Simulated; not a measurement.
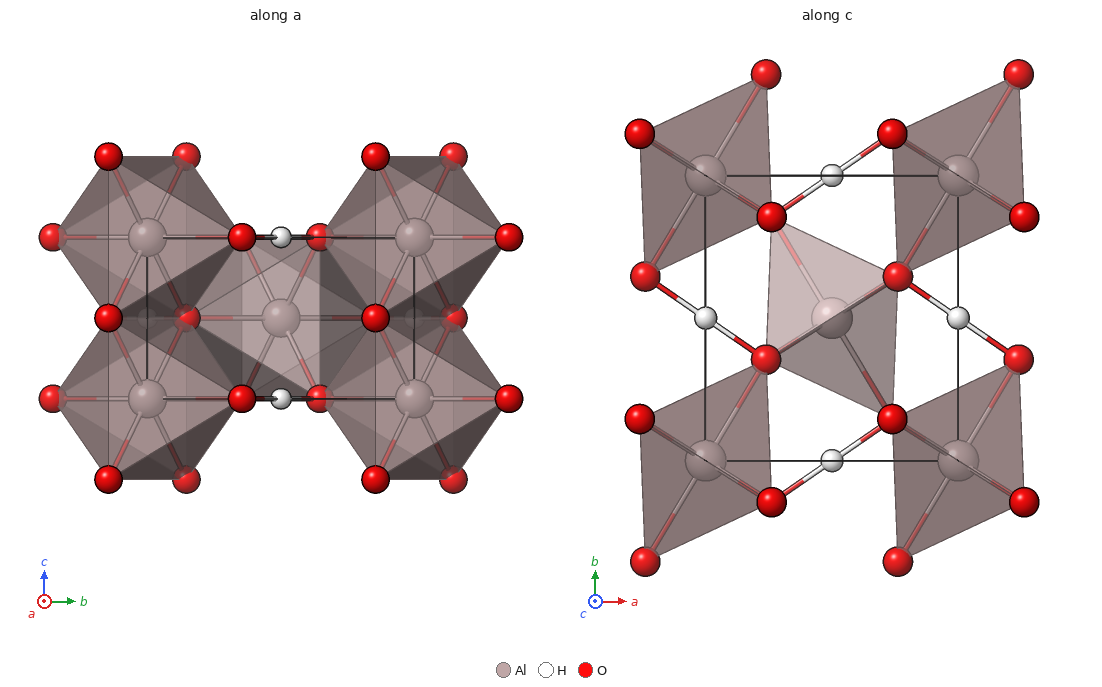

Polyhedral representation of a periodic structure, projected along the a axis and along the c axis. The conventional unit cell is outlined; an atom on or near a face, edge or corner is repeated at each equivalent position. Some atoms of the next cells are drawn as well.

AlHO2, space group Pnnm (No. 58), a = 4.15 Å, b = 4.68 Å, c = 2.83 Å, α = 90.00°, β = 90.00°, γ = 90.00°.

Electronic-structure method: unnamed code, DFT, r2SCAN, plane waves, PAW. Parameters: a basis cut at 500 eV, Brillouin-zone sampling on a 6×4×8 mesh, no spin polarisation.

How large a gap does the method give, if there is one?

An insulator at this level, with a gap of 7.13 eV, direct.

Estimate ε∞.

ε∞ averages 3.1.

Origin of the cell: a structure listed in the Materials Project. Earlier steps of the study, as a rule a relaxation of our own, may have changed the cell and positions, so they can lie some per cent off the listed ones. An electronic-structure calculation with the program was run on it.

The run behind this (8 atoms in its input) took 1.8 min of wall time on 4 threads of AMD EPYC (Zen 3), with a peak memory of 1.2 GiB. The host was shared, so the time is rough. The program was a development build.
